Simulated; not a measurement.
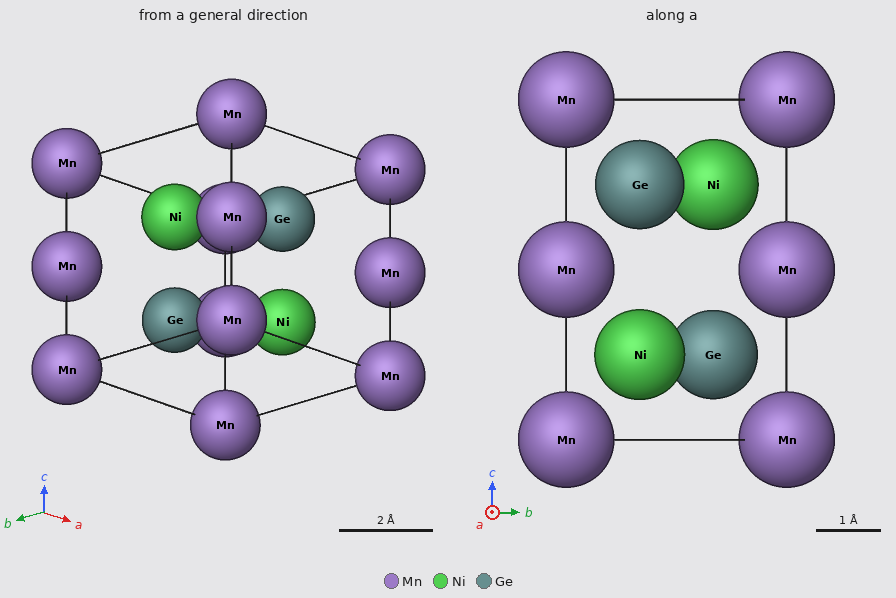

The crystal in a spheres-only representation, seen from a general direction and along the a axis. The conventional unit cell is drawn as a box.

The cell is given by a = 4.037 Å, b = 4.037 Å, c = 5.390 Å, α = 90.00°, β = 90.00°, γ = 120.00°.

**Work out the formula from the picture.**

MnNiGe. The cell holds 2 Mn, 2 Ni, 2 Ge, counting shared atoms by their share.

**State the space group and its number.**

P6_3/mmc (No. 194), with Mn on 2a, Ni on 2d and Ge on 2c.

**To which structure type does it belong?**

ZrBeSi type.

Starting structure: a structure listed in the Materials Project. Earlier steps of the study may have refined or changed the cell and positions. The program was used for an electronic-structure calculation on it.

At this level of theory the cell isn't at rest (stretched, at -12 GPa), so its distances can differ from those at equilibrium, the more so the softer the solid.

Cost: the PBEsol single point behind this (6 atoms in its input) needed 67 s on one thread of Arm Neoverse V1, with a peak memory of 0.81 GiB. The host was shared, and the program was a development build.
